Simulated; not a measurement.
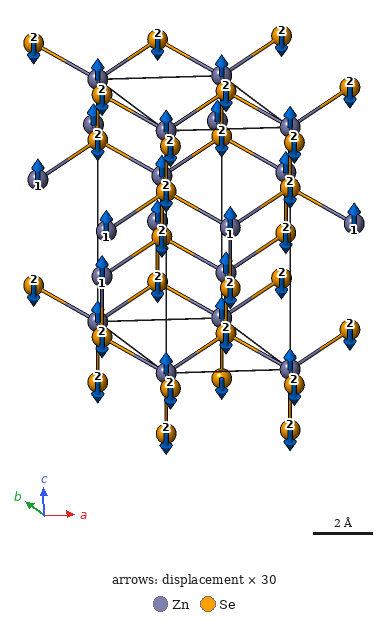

This is a relaxation of solid ZnSe (set up in R3m). The starting structure is drawn; blue arrows show the displacements (the part carried along by the change of the cell is left out), 30 times their true length.

A ball-and-stick model of the conventional cell (3 times the calculation's cell), seen from a free direction. Lengths and directions refer to the drawn axes.

Case: film's bulk on the substrate's plane, third vector and atoms relaxed.

Theory: DFT PBE, scalar-relativistic, plane waves, PAW.

Input file:
```yaml
crystal:
  lattice:
    - [4.2144047889, 0.0, 0.0]
    - [-2.1072023945, 3.649781609, 0.0]
    - [2.1072023945, -1.2165938697, 3.1578017163]
  atoms:
    - { symbol: Zn, position: [0.0, 0.0, 0.0] }
    - { symbol: Se, position: [0.75, 0.25, 0.75] }
basis:
  ecutwfc: 420
kpoints:
  mp_grid: { grid: [9, 9, 11] }
hamiltonian:
  xc: pbe
scf:
  occupations: { method: gaussian, width: 0.02 }
output:
  forces: true
  stress: true
  eigenvalues: true
  write_density: true
  write_potential: true
  elf: true
  volumetric_format: npy
relax:
  adjacent_minimum: "off"
  f_tol: 0.01
  max_steps: 50
  cell: { fix: [a, b, gamma], stress_tol: 0.1 }
```

Command:
```bash
dft run input.yaml --threads 1 --pin off --max-ram 2560MiB --backend cpu --events-out ev --progress --plain --runs-dir out
```

What happened in the run?

The largest moves relative to the cell, 0.028 Å, are those of Zn1 and Se2. Se2 goes along −c. Largest moves by element: Se 0.028 Å, Zn 0.028 Å. The volume changes by +2.5 %, with a = b unchanged at 4.214 Å, c 9.473 → 9.708 Å (+2.5 %). Near-neighbour distances that change, for instance: Zn1–Se2 2.368 → 2.483 Å, Zn1–Se2 (another image) 2.558 → 2.547 Å. The space group stays R3m (No. 160). The energy falls by 31.3 meV per cell of the calculation in 4 accepted moves (5 points after the start). The largest force component goes from 0.56 to under 0.0001 eV/Å. The pressure goes from −0.90 to −2.71 GPa. The SCF was repeated once at an unchanged geometry on a basis and grid sized afresh for the cell, which shifted the energy by 0.4 meV per cell of the calculation at most. The run took 48 s on 1 thread of AMD EPYC 9R45 96-Core Processor (Zen 5) (shared host), peak memory 0.61 GiB.
